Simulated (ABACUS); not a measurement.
# A series of single points on BaO

System: BaO (4 atoms in the cell).
Method: Kohn-Sham DFT of a periodic cell, PBE, PseudoDojo NC SR 0.4.1 PBE standard, no spin polarisation (ABACUS 3.10.1).

The 7 runs differ only in the geometry, by an even scaling of the cell at fixed fractional positions. The structure derives from a Materials Project entry.

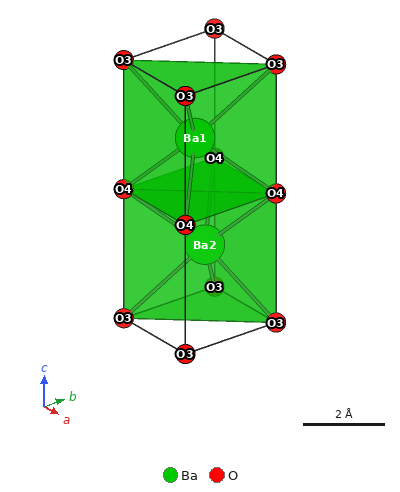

Figure 1. The structure of run 4 (polyhedral view of the cell of the calculation, seen slightly off an axis; polyhedra are completed across the faces of the cell; atoms are numbered from 1 in the order of the input).

## Input file of run 4
```
INPUT_PARAMETERS
suffix              BaO
calculation         scf
basis_type          pw
pseudo_dir          ./
symmetry            1
dft_functional      pbe
ecutwfc             84
pseudo_rcut         10
nspin               1
nbands              20
ks_solver           dav
smearing_method     fd
smearing_sigma      0.00367493
scf_thr             1e-08
scf_nmax            100
mixing_type         broyden
mixing_beta         0.7
cal_force           1
cal_stress          1
kpar                4
```

## File STRU of run 4
```
ATOMIC_SPECIES
Ba 137.3270 Ba.upf
O 15.9990 O.upf

LATTICE_CONSTANT
1.8897261246

LATTICE_VECTORS
3.8186334614 0.0000000000 0.0000000000
-1.9093167307 3.3070335853 0.0000000000
0.0000000000 0.0000000000 6.6541991900

ATOMIC_POSITIONS
Direct

Ba
0.0
2
0.6666666667 0.3333333333 0.7500000000 1 1 1
0.3333333333 0.6666666667 0.2500000000 1 1 1

O
0.0
2
0.0000000000 0.0000000000 0.0000000000 1 1 1
0.0000000000 0.0000000000 0.5000000000 1 1 1
```

## File KPT of run 4
```
K_POINTS
0
Gamma
8 8 4 0 0 0
```

Command:
```bash
OMP_NUM_THREADS=1 mpirun -np 4 abacus > log
```

Run 3 differs from it as follows:
```diff
-3.8186334614 0.0000000000 0.0000000000
--1.9093167307 3.3070335853 0.0000000000
-0.0000000000 0.0000000000 6.6541991900
+3.7930042767 0.0000000000 0.0000000000
+-1.8965021383 3.2848380603 0.0000000000
+0.0000000000 0.0000000000 6.6095387894
```

## Results, with one run withheld

```tsv
run	volume per atom (Å³)	free energy per atom, from the lowest run given (meV)	pressure (GPa)	gap on the mesh (eV)
1	19.747	20.96	5.22	2.46
2	20.168	9.66	3.41	2.45
3	20.588	?	?	?
4	21.008	0.00	0.35	2.44
5	21.428	0.78	−0.95	2.43
6	21.848	4.80	−2.12	2.42
7	22.268	11.72	−3.17	2.41
```

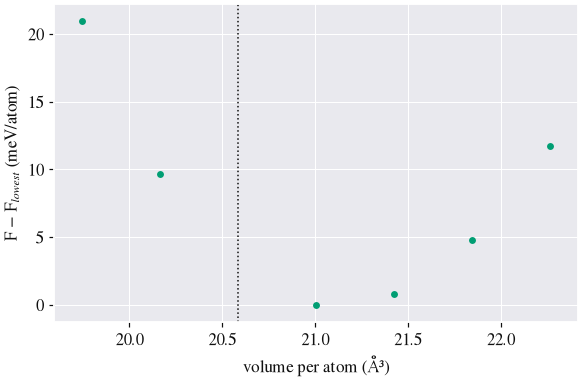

Figure 2. Free energy per atom of the runs given; the dotted line marks run 3.

Estimate the energy of run 3 from the others.

A cubic polynomial in V^(−2/3) (the Birch–Murnaghan form), fitted to the 6 runs given, misses them by at most 0.01 meV per atom. With x = V^(−2/3) − 0.13118 Å⁻², it reads F = −0.068562 + 358.71 x + 5.8104e+05 x² + 6.716e+05 x³ (meV per atom). At run 3 it gives 2.83 meV per atom, and the run itself gives 2.82. The slope of the fit gives a pressure −dF/dV of 1.81 GPa there, and the run prints 1.80 GPa. The fit has its minimum at 21.122 Å³ per atom, where V d²F/dV² gives 67 GPa. Cell shape and fractional positions are held, so this is the stiffness under even scaling; the relaxed bulk modulus wasn't computed. The gap on the mesh goes, without turning, from 2.46 eV in run 1 to 2.41 eV in run 7; run 3 has 2.44 eV. These are gaps of this functional on this mesh, which can miss the band edges; they aren't the measured gap.

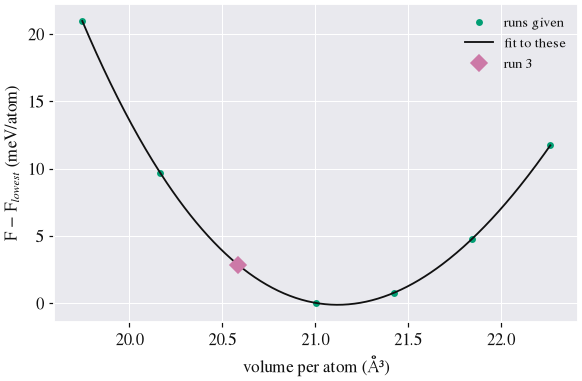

Figure 3. The fit and the withheld run.

## Some lines of the output (run 3)
```
[...]
 E_Fermi        0.6197693947         8.4323952136
 E_Fermi        0.8624205491         11.7338335403
 E_Fermi        0.7414110672         10.0874150737
 E_Fermi        0.7905947549         10.7565934751
 E_Fermi        0.7602113695         10.3432063092
 E_Fermi        0.7605481296         10.3477881660
 E_Fermi        0.7604556764         10.3465302757
 E_Fermi        0.7603815726         10.3455220412
 E_KS(sigma->0) -178.9134639633      -2434.2425588189
 E_Fermi        0.7603846699         10.3455641823
 final etot is -2434.2425588 eV
 EFERMI = 10.345564182 eV
 TOTAL-PRESSURE: 17.973986 KBAR
 !FINAL_ETOT_IS -2434.2425588188798429 eV
```

Cost: 7 timed runs behind this (PBE equation of state; inputs of 4 atoms) needed 21 to 23 s of wall time each (median 22 s), on 4 MPI ranks of Intel Xeon Platinum 8375C (Ice Lake). The hosts were shared with other jobs.
